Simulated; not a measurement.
# Calculations on FeCo

**1. Relaxation**

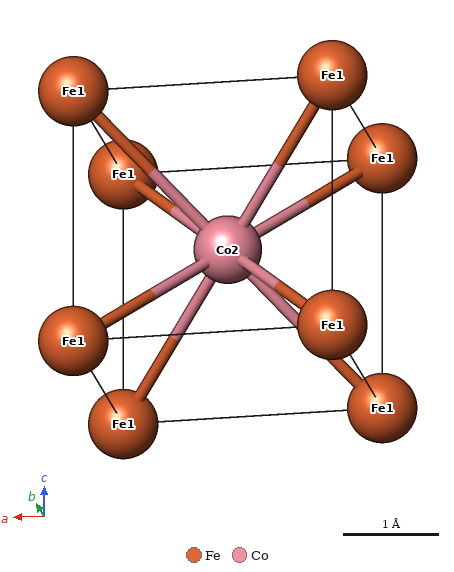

Crystalline FeCo (set up in Pm-3m), before the relaxation. A ball-and-stick model of the cell of the calculation, seen from a free direction.

Case: relaxed at 3 GPa.

Theory: DFT PBEsol, scalar-relativistic, plane waves, PAW.

Input
```yaml
crystal:
  lattice:
    - [2.7756435692, 0.0, 0.0]
    - [0.0, 2.7756435692, 0.0]
    - [0.0, 0.0, 2.7756435692]
  atoms:
    - { symbol: Fe, position: [0.0, 0.0, 0.0], spin: 3.02 }
    - { symbol: Co, position: [0.5, 0.5, 0.5], spin: 2.0 }
basis:
  ecutwfc: 420
kpoints:
  mp_grid: { grid: [14, 14, 14] }
hamiltonian:
  xc: pbesol
scf:
  occupations: { method: gaussian, width: 0.1 }
output:
  forces: true
  stress: true
  eigenvalues: true
  populations: true
magnetization:
  spin_polarized: true
relax:
  adjacent_minimum: "off"
  f_tol: 0.008
  max_steps: 50
  cell: { stress_tol: 0.08, p_target: 3.0 }
```

Launched with:
```bash
dft run input.yaml --threads 1 --pin off --max-ram 2560MiB --backend cpu --events-out ev --progress --plain --runs-dir out
```

What does the optimiser find from here?

Answer. After 2 accepted moves (3 points after the start) the energy has fallen by 4.7 meV per atom. With the target pressure of 3 GPa, the enthalpy E + pV changes by −1.7 meV per atom. All forces vanish by symmetry, so only the cell relaxes. Pressure: 6.46 GPa at the start and 3.06 GPa at the end. The SCF was repeated once at an unchanged geometry on a basis and grid sized afresh for the cell, which shifted the energy by 0.2 meV per atom at most. No atom moves by more than 0.005 Å relative to the cell. The volume changes by +1.5 %, with a = b = c 2.776 → 2.789 Å (+0.5 %). Among the contacts that change: Fe1–Co2 2.404 → 2.416 Å. The space group stays Pm-3m (No. 221). Cost: 30 s on 1 thread of Intel(R) Xeon(R) Platinum 8488C (Sapphire Rapids) (shared host), peak memory 0.48 GiB.

Step by step:

| step | E − E(0), meV/atom | pressure, GPa | volume, Å³/atom | note |
| --- | --- | --- | --- | --- |
| 0 | 0.00 | 6.46 | 10.692 |  |
| 1 | -2.93 | 4.51 | 10.780 |  |
| 2 | -4.49 | 3.03 | 10.850 |  |
| 3 | -4.66 | 3.06 | 10.850 | same geometry, new basis |

**2. Relaxation**

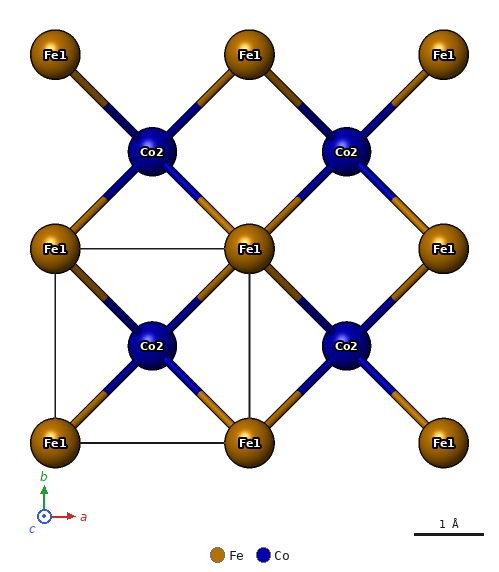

Starting structure of a crystal of FeCo (set up in Pm-3m). The picture is a ball-and-stick view of the cell of the calculation, repeated 2 × 2 × 1 with one cell outlined, seen along the c axis.

Theory: DFT PBEsol, scalar-relativistic, plane waves, PAW.

The input:
```yaml
crystal:
  lattice:
    - [2.8390261, 0.0, 0.0]
    - [0.0, 2.8390261, 0.0]
    - [0.0, 0.0, 2.8390261]
  atoms:
    - { symbol: Fe, position: [0.0, 0.0, 0.0], spin: 3.15 }
    - { symbol: Co, position: [0.5, 0.5, 0.5], spin: 2.07 }
basis:
  ecutwfc: 420
kpoints:
  mp_grid: { grid: [14, 14, 14] }
hamiltonian:
  xc: pbesol
scf:
  occupations: { method: gaussian, width: 0.1 }
output:
  forces: true
  stress: true
  eigenvalues: true
  populations: true
  write_density: true
  write_potential: true
  elf: true
  volumetric_format: npy
magnetization:
  spin_polarized: true
relax:
  adjacent_minimum: "off"
  f_tol: 0.005
  max_steps: 80
  cell: { stress_tol: 0.05 }
```

Command:
```bash
dft run input.yaml --threads 1 --pin off --max-ram 2560MiB --backend cpu --events-out ev --progress --plain --runs-dir out
```

### Where does the relaxation end?

Over 3 accepted moves (4 points after the start) the energy falls by 22.8 meV per cell of the calculation. All forces vanish by symmetry, so only the cell relaxes. Pressure: −8.05 GPa at the start and −0.04 GPa at the end. The SCF was repeated once at an unchanged geometry on a basis and grid sized afresh for the cell, which shifted the energy by 0.7 meV per cell of the calculation at most. The atoms keep their places relative to the cell (all moves are under 0.005 Å). Cell: a = b = c 2.839 → 2.802 Å (−1.3 %). Volume −3.8 %. Near-neighbour distances that change, for instance: Fe1–Co2 2.459 → 2.427 Å. The space group stays Pm-3m (No. 221).

After the run, drawn alike:

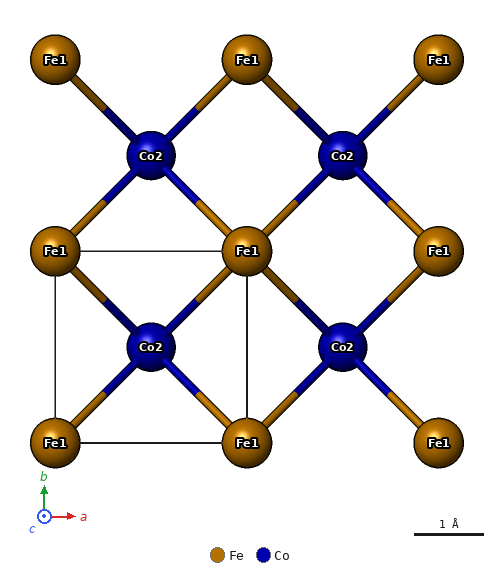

**3. Series**

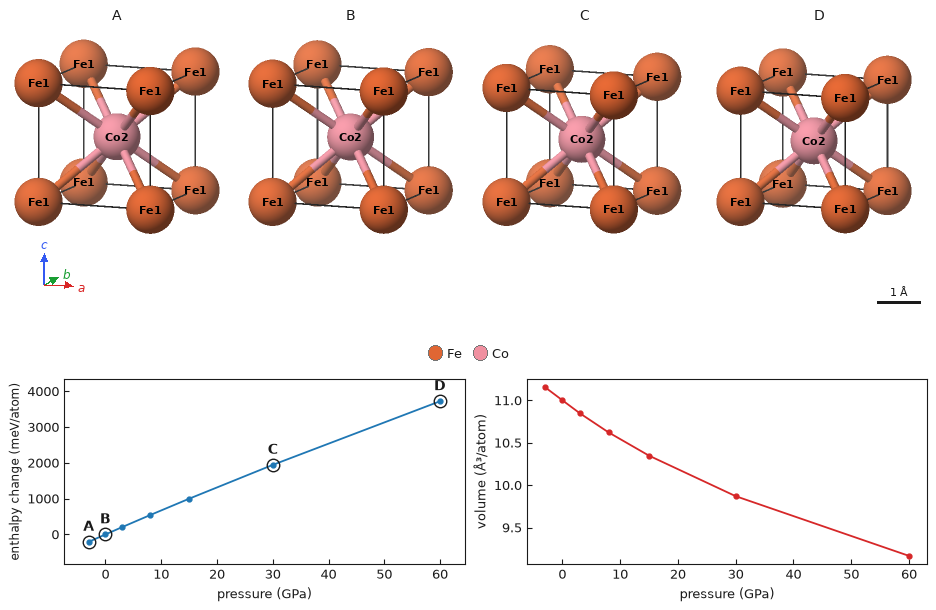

Members of a series of calculations on a crystal of FeCo (set up in Pm-3m), marked on the first curve. The picture is a ball-and-stick view of the cell of the calculation, seen slightly off an axis.

These are results of DFT PBEsol, scalar-relativistic, plane waves, PAW, not measurements. Set-up: plane-wave cutoff 420 eV; occupations gaussian; smearing width 0.1 eV; collinear spin. The k-mesh is chosen for each cell (14×14×14, 16×16×16).

Q: Describe the series.

A: The structure is relaxed at several pressures. A (pressure −3.0 GPa): enthalpy change −208 meV/atom, volume 11.16 Å³ per atom. B (pressure 0.0 GPa): enthalpy change 0.0 meV/atom, volume 11.00 Å³ per atom. C (pressure 30.0 GPa): enthalpy change 1943 meV/atom, volume 9.87 Å³ per atom. D (pressure 60.0 GPa): enthalpy change 3722 meV/atom, volume 9.17 Å³ per atom. The rest compares A with D. The drawn cell changes as follows: a = b = c 2.815 → 2.637 Å (−6.3 %); the volume changes by −17.8 %. Some distances before and after: Co–Fe 2.438 → 2.284 Å.
